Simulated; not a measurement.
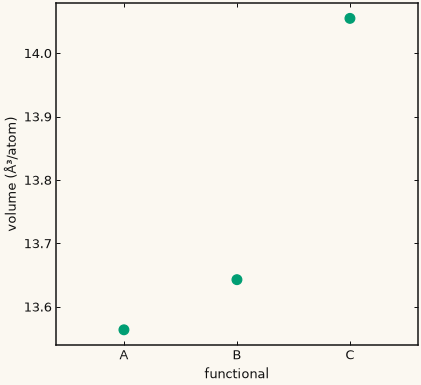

Plotted: volume by functional for Ti₃AlN, space group Pm-3m (No. 221). The labels are replaced by letters. In alphabetical order the cases are: PBE; PBE+D3(BJ); PBEsol.

Starting cell:
```
Ti Al N
1.0
     4.11701    0.00000    0.00000
     0.00000    4.11701    0.00000
     0.00000    0.00000    4.11701
Ti Al N
3 1 1
Direct
  0.50000 0.00000 0.50000
  0.50000 0.50000 0.00000
  0.00000 0.50000 0.50000
  0.00000 0.00000 0.00000
  0.50000 0.50000 0.50000
```

How it was computed, with an electronic-structure code: volume and cell lengths of one structure relaxed by several density functionals; plane waves with PAW datasets, Γ-centred k mesh. All runs: no spin polarisation.

| setting | value |
| --- | --- |
| occupations | Gaussian |
| smearing width | 0.1 eV |

The space group named is that of the starting cell.

Q: Which letter stands for which functional?

A: A: PBE+D3(BJ) (13.6 Å³/atom); B: PBEsol (13.6 Å³/atom); C: PBE (14.1 Å³/atom).

Timing: 3 of the runs behind this (inputs of 5 atoms) needed 20 to 34 s of wall time each, on one thread of Intel Xeon 6975P-C (Granite Rapids) or Intel Xeon Platinum 8259CL (Skylake/Cascade Lake). The hosts were shared with other jobs. The program was a development build.
